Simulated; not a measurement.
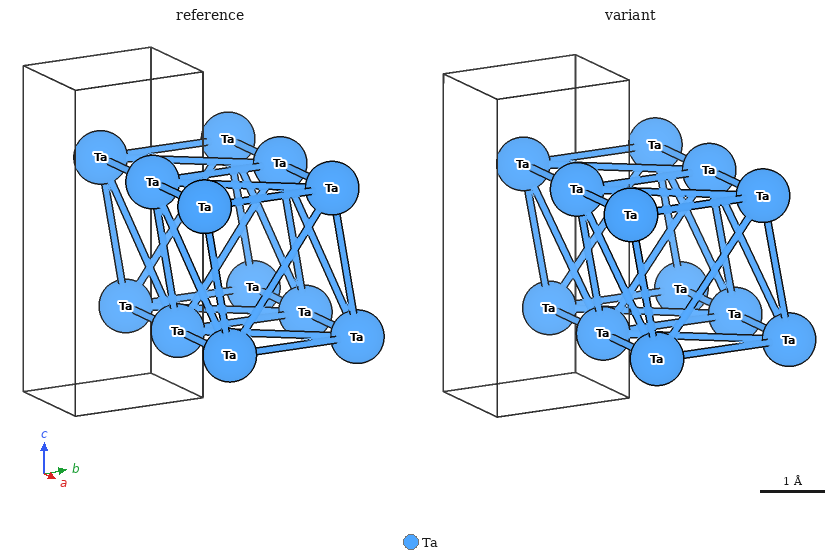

Left: a symmetric starting cell of Ta. Right: the same structure after one change, at the same scale. The picture is a ball-and-stick view of the cell of the calculation, repeated 3 × 2 × 1 with one cell outlined, seen slightly off an axis.

The calculation used DFT PBE, scalar-relativistic, plane waves, PAW. Set-up: plane-wave cutoff 420 eV; k-point mesh 18 × 18 × 8; occupations gaussian; smearing width 0.1 eV; no spin polarisation.

### Which change leads from the left to the right?

The cell is strained by −2.5 % along c and +3.5 % across it (volume +4.5 %), the atoms keeping their fractional coordinates. No relaxation follows. The starting cell wasn't computed here and needn't be at equilibrium, so pressure and forces aren't due to the change alone.

### How do the computed properties respond?

The pressure is −8.5 GPa (not all of it need come from the change, since the unchanged cell can be under pressure at this level too). The principal stresses (compression positive) are −2.8 GPa along c and −11.4 GPa across it. All forces vanish by symmetry. Some distances before and after: Ta–Ta 2.900 → 3.002 Å, Ta–Ta 3.078 → 3.057 Å. The space group stays P6_3/mmc (No. 194).

Timing: the PBE single point behind this (2 atoms in its input) took 6.3 s of wall time on one thread (processor not recorded). The program was a development build.
